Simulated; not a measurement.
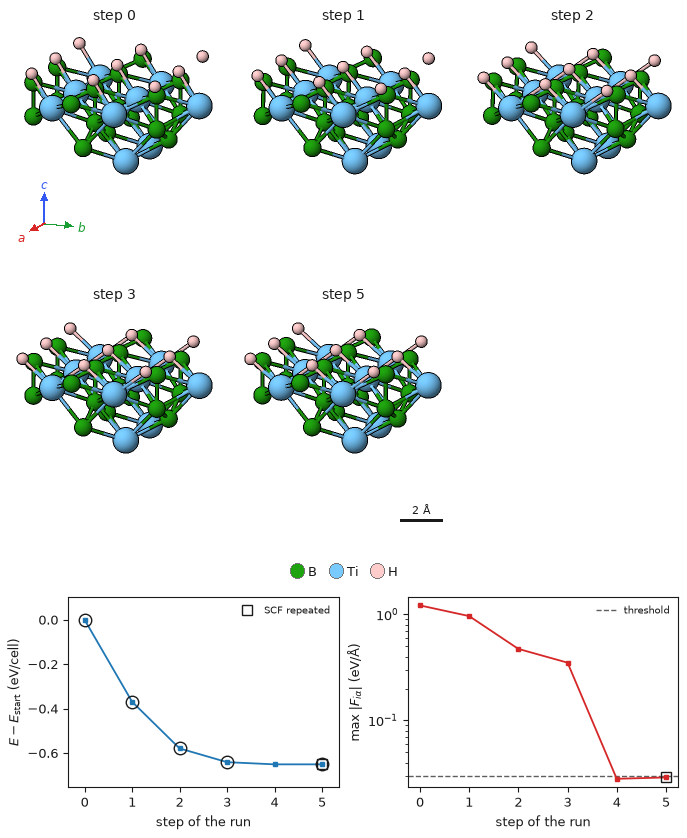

Frames of a constrained relaxation of a slab of composition Ti3B6H (cut from the P6/mmm phase), marked on the history of the run. A ball-and-stick model of the atoms within 5.0 Å of the atom that moves most (axes of the 2 × 3 repeat of the cell, outlined in the plane, without the vacuum), seen slightly off an axis.

Case: H put at a hollow Ti-B-B site. The slab is the (1 0 0) face of TiB2 with H on it. 4 atoms are held fixed.

The calculation used an electronic-structure code, DFT PBEsol, scalar-relativistic, plane waves, PAW.

Input
```yaml
crystal:
  lattice:
    - [3.0175895767, 0.0, 0.0]
    - [0.0, 3.1847627212, 0.0]
    - [0.0, 0.0, 25.9688246177]
  atoms:
    - { symbol: B, position: [0.0, 0.5, 0.3273155456] }
    - { symbol: Ti, position: [0.5, 0.0, 0.3608597314] }
    - { symbol: B, position: [0.0, 0.5, 0.3944039172] }
    - { symbol: B, position: [0.5, 0.5, 0.427948103] }
    - { symbol: Ti, position: [0.0, 0.0, 0.4618448636] }
    - { symbol: B, position: [0.5, 0.5, 0.4954388468] }
    - { symbol: B, position: [0.0, 0.5, 0.5288392199] }
    - { symbol: Ti, position: [0.5, 0.0, 0.5653725046] }
    - { symbol: B, position: [0.0, 0.5, 0.5936181139] }
    - { symbol: H, position: [0.5, 0.6666666667, 0.6267347456] }
basis:
  ecutwfc: 420
kpoints:
  mp_grid: { grid: [10, 9, 1] }
hamiltonian:
  xc: pbesol
scf:
  occupations: { method: gaussian, width: 0.1 }
output:
  forces: true
  eigenvalues: true
relax:
  adjacent_minimum: "off"
  f_tol: 0.03
  max_steps: 70
  constraints: [{ sites: [0, 1, 2, 3] }]
efield:
  axis: 3
  dipole_correction: true
  ramp_width: 0.04
```

Command:
```bash
dft run input.yaml --threads 1 --pin off --max-ram 3072MiB --backend cpu --events-out ev --progress --plain --runs-dir out
```

Q: What happens along the run?

A: The atom that moves furthest is H10 (0.64 Å at 56° to the normal (−c side)). By element the largest moves are H 0.64 Å, Ti 0.02 Å, B 0.01 Å. The cell stays as it was. Some distances before and after: Ti8–H10 2.655 → 2.027 Å, Ti8–H10 (another image) 1.915 → 2.025 Å, Ti5–Ti8 3.083 → 3.063 Å, Ti8–B9 2.313 → 2.322 Å. New near contacts form: Ti8–H10 (2.65 → 2.03 Å). Over 4 accepted moves (5 points after the start) the energy falls by 0.650 eV per cell of the calculation. The largest force component left free by the constraints goes from 1.2 to 0.029 eV/Å. 1 step only repeated the SCF at the same geometry. From step 0 to 1: H10 moves most (0.19 Å), energy −0.369 eV per cell of the calculation. From step 1 to 2: H10 moves most (0.19 Å), energy −0.210 eV per cell of the calculation. From step 2 to 3: H10 moves most (0.20 Å), energy −62.0 meV per cell of the calculation. From step 3 to 5: H10 moves most (0.05 Å), energy −9.8 meV per cell of the calculation.

| step | E − E(0), meV/atom | largest force component, eV/Å | note |
| --- | --- | --- | --- |
| 0 | 0.00 | 1.2177 |  |
| 1 | -36.89 | 0.9657 |  |
| 2 | -57.87 | 0.4732 |  |
| 3 | -64.07 | 0.3510 |  |
| 4 | -65.05 | 0.0281 |  |
| 5 | -65.05 | 0.0290 | same geometry, SCF repeated |

Limits of the set-up: the periodic images lie only 3.0 Å apart, so the values are limited by the cell's size.

The PBEsol relaxation behind this (10 atoms in its input) took 2.5 min of wall time on one thread (processor not recorded). The program was a development build.
